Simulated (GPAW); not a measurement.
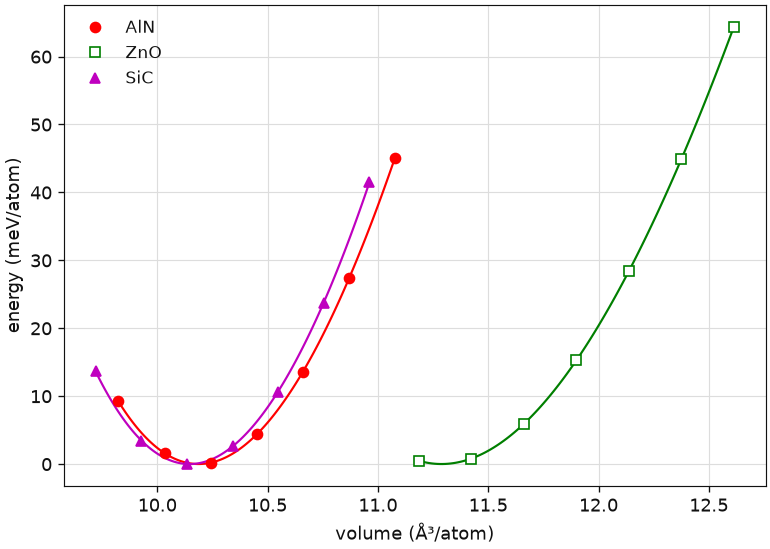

The plot gives the computed energy against volume, with one curve for each compound, for AlN, SiC and ZnO (all in space group P6_3mc (No. 186)).

Method: PAW DFT in plane waves, on a grid or in atomic orbitals, no spin polarisation; energies at scaled volumes of the given cell, shape and fractions fixed, counted from the fit's minimum, third-order Birch-Murnaghan fit (GPAW 26.7.0). Level: LDA.

occupations Fermi–Dirac; smearing width 0.05 eV; potentials JTH PAW 2.0; wave cutoff 800 eV.

Settings that differ: AlN: k mesh 7×7×4; ZnO: k mesh 6×6×3; SiC: k mesh 7×7×4.

**Order the curves by fitted equilibrium volume, smallest first.**

SiC 10.146, AlN 10.187, ZnO 11.288 Å³/atom.

**Order the curves by fitted bulk modulus, smallest first.**

ZnO 162.8, AlN 214.2, SiC 228.9 GPa.

Note: coarse k mesh (ZnO); outside data set cut short; the atomic fractions, and in a volume scan the shape, are frozen while scaling, which makes layered, chain and framework solids too stiff.

Time and hardware: 3 timed runs behind this (LDA equation of state; inputs of 4 atoms) took 65 s to 2.5 min of wall time each, on one thread of AMD EPYC 9R45 (Zen 5) or Intel Xeon Platinum 8488C (Sapphire Rapids). The hosts were shared with other jobs.
